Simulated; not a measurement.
System: BP, space group P6_3mc (No. 186).

Input of the run:
```
crystal:
  lattice:
    - [3.1997063437, -2.9e-09, 0.0]
    - [-1.5998531694, 2.7710269798, 0.0]
    - [0.0, 0.0, 5.3055295309]
  atoms:
    - { symbol: B, position: [0.6666666667, 0.3333333333, 0.5003777342] }
    - { symbol: B, position: [0.3333333333, 0.6666666667, 0.0003777342] }
    - { symbol: P, position: [0.6666666667, 0.3333333333, 0.8746222658] }
    - { symbol: P, position: [0.3333333333, 0.6666666667, 0.3746222658] }
basis:
  ecutwfc: 420
kpoints:
  mp_grid: { grid: [12, 12, 6] }
hamiltonian:
  xc: pbe
scf:
  occupations: { method: fixed }
output:
  eigenvalues: true
phonons:
  method: dfpt
  dielectric: true
  rigid_motions: translations
  eigenvectors: true
  qmesh: [3, 3, 1]
  temperatures: { t_max: 1000, t_step: 100 }
  qpath:
    path:
      - [[0.0, 0.0, 0.0], [0.5, 0.0, 0.0], [0.33333333, 0.33333333, 0.0], [0.0, 0.0, 0.0], [0.0, 0.0, 0.5], [0.5, 0.0, 0.5], [0.33333333, 0.33333333, 0.5], [0.0, 0.0, 0.5]]
      - [[0.5, 0.0, 0.5], [0.5, 0.0, 0.0]]
      - [[0.33333333, 0.33333333, 0.5], [0.33333333, 0.33333333, 0.0]]
    npoints: 8
```

Launched with:
```bash
dft run input.yaml --threads 1 --pin off --max-ram 2560MiB --backend cpu --events-out ev --progress --plain --runs-dir out
```

How it was computed, with an electronic-structure code: harmonic phonon frequencies at the irreducible points of a q mesh with atoms at rest in the given cell, q in fractions of the reciprocal cell vectors, no long-range term at q = 0, imaginary frequencies are negative, the first points where there are many; plane waves with PAW datasets. Level: PBE, no spin polarisation.

wave cutoff 420 eV; k mesh 12×12×6; occupations fixed; pressure 0 GPa; phonon method linear response; q mesh 3×3×1.

What does the calculation give for the phonon frequencies at several wave vectors (in fractions of the reciprocal vectors of the given cell)?

No frequency is imaginary, so the structure is stable to these displacements at the wave vectors computed. The highest mode among the wave vectors computed lies at 796.4 cm⁻¹, at (0 0 0) (at the zone centre itself the field of polar modes is left out).

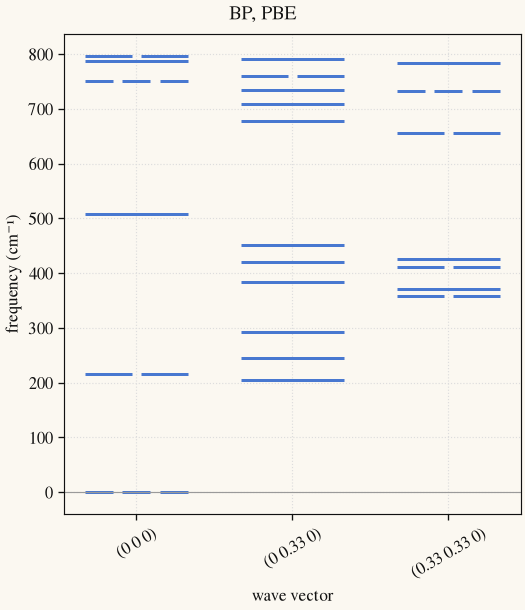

Imaginary frequencies are drawn as negative.

Keep in mind: a crossing between the sampled k points may be missed; response not fully shown to be converged on the k mesh.

Cost: the PBE phonon run behind this took 2.9 min of wall time on one thread of AMD EPYC 9R45 (Zen 5), with a peak memory of 0.93 GiB. The host was shared, so the time is rough. The program was a development build.
